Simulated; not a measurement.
Consider this structure.

```
W S
1.0
     3.18110    0.00000    0.00000
    -1.59055    2.75491    0.00000
     0.00000    0.00000   17.37451
W S
1 2
Direct
  0.33333 0.66667 0.50000
  0.66667 0.33333 0.40802
  0.66667 0.33333 0.59198
```

> What would you see if this were drawn?

The stoichiometry is WS₂. Counting shared atoms by their share gives 1 W, 2 S, or 3 atoms. Around each W lie six S in a trigonal prismatic arrangement at 2.43 Å. The neighbours of S are three W in a trigonal pyramidal arrangement at 2.43 Å. Some metal-metal contacts may not be counted. The contacts within bonding distance build WS2 layers parallel to (001).

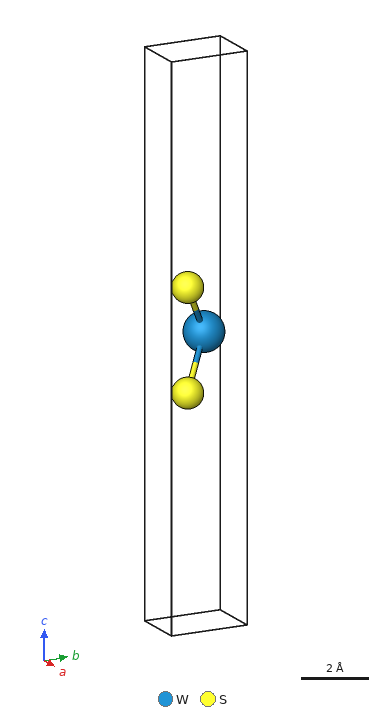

Crystal structure, ball-and-stick style, seen slightly off an axis. Atoms at the boundary of the simulation cell (the box) are drawn once for each face, edge or corner they touch. Colours: tungsten blue, sulfur yellow.

Provenance: a structure listed in the Materials Project. The cell was then strained or its atoms displaced on purpose. The program was used for an electronic-structure calculation on it.

At this level of theory the run's own cell isn't at rest (forces up to 0.8 eV/Å), so its distances can differ from those at equilibrium, the more so the softer the solid.

Cost: the r2SCAN single point behind this (3 atoms in its input) took 5.4 s of wall time on 2 threads of Intel Xeon 6975P-C (Granite Rapids), with a peak memory of 0.72 GiB. Launch command: `dft run input.yaml --threads 2 --pin off --max-ram 5120MiB --backend cpu --events-out ev --progress --plain --runs-dir out`. The host was shared, so the time is rough. The program was a development build.
